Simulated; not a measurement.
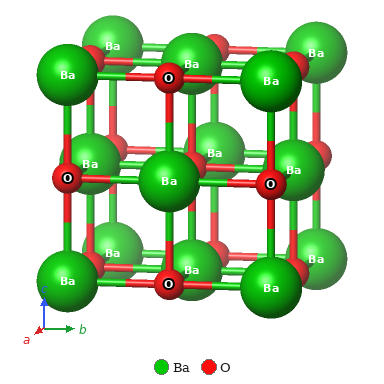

System: BaO, space group Fm-3m (No. 225). The picture shows the conventional cell.

Input file:
```
crystal:
  lattice:
    - [0.0, 2.6138775222, 2.6138775222]
    - [2.6138775222, 0.0, 2.6138775222]
    - [2.6138775222, 2.6138775222, 0.0]
  atoms:
    - { symbol: Ba, position: [0.0, 0.0, 0.0] }
    - { symbol: O, position: [0.5, 0.5, 0.5] }
basis:
  ecutwfc: 420
kpoints:
  mp_grid: { grid: [10, 10, 10] }
hamiltonian:
  xc: pbesol
scf:
  occupations: { method: fixed }
output:
  eigenvalues: true
phonons:
  method: dfpt
  dielectric: true
  rigid_motions: translations
  eigenvectors: true
```

Command:
```bash
dft run input.yaml --threads 1 --pin off --max-ram 1228MiB --backend cpu --events-out ev --progress --plain --runs-dir out
```

Computed with an electronic-structure code: optical phonons of an insulator on the approach to the zone centre along x, y and z with the field of polar modes, imaginary frequencies are negative; plane waves with PAW datasets. Level: PBEsol, no spin polarisation.

| setting | value |
| --- | --- |
| wave cutoff | 420 eV |
| k mesh | 10×10×10 |
| occupations | fixed |
| pressure | 16 GPa |

What does the calculation give for the polar optical modes, transverse and longitudinal, approaching the zone centre along x?

The transverse (TO, twofold) lines lie at 144.5 and the longitudinal (LO) ones at 458.9 cm⁻¹, the same along x, y and z by the cubic symmetry.

```json
{"at": "x", "frequency (cm⁻¹)": "144.5", "degeneracy": "2", "dipole strength ((D/Å)²/amu)": "28.3"}
{"at": "x", "frequency (cm⁻¹)": "458.9", "degeneracy": "1", "dipole strength ((D/Å)²/amu)": "14.1"}
```

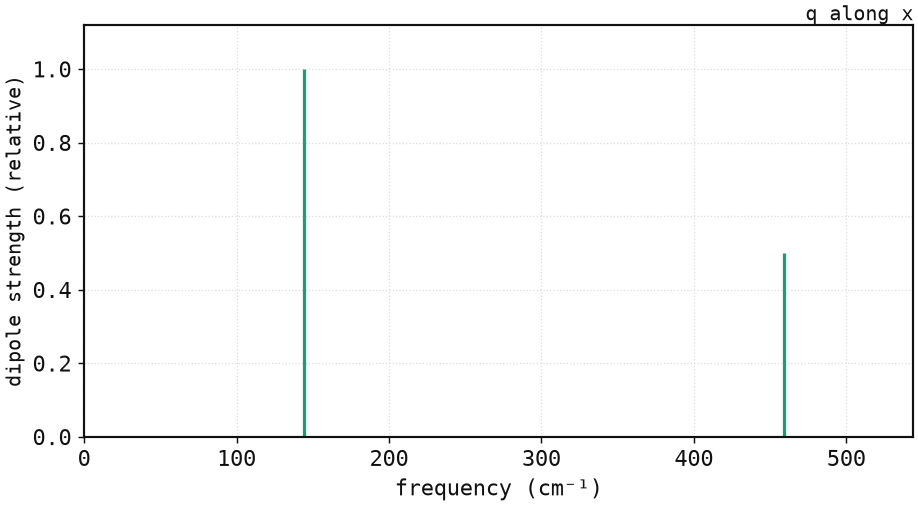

The spectrum is scaled to its strongest line.

The PBEsol phonon run behind this needed 50 s on one thread (processor not recorded). The program was a development build.
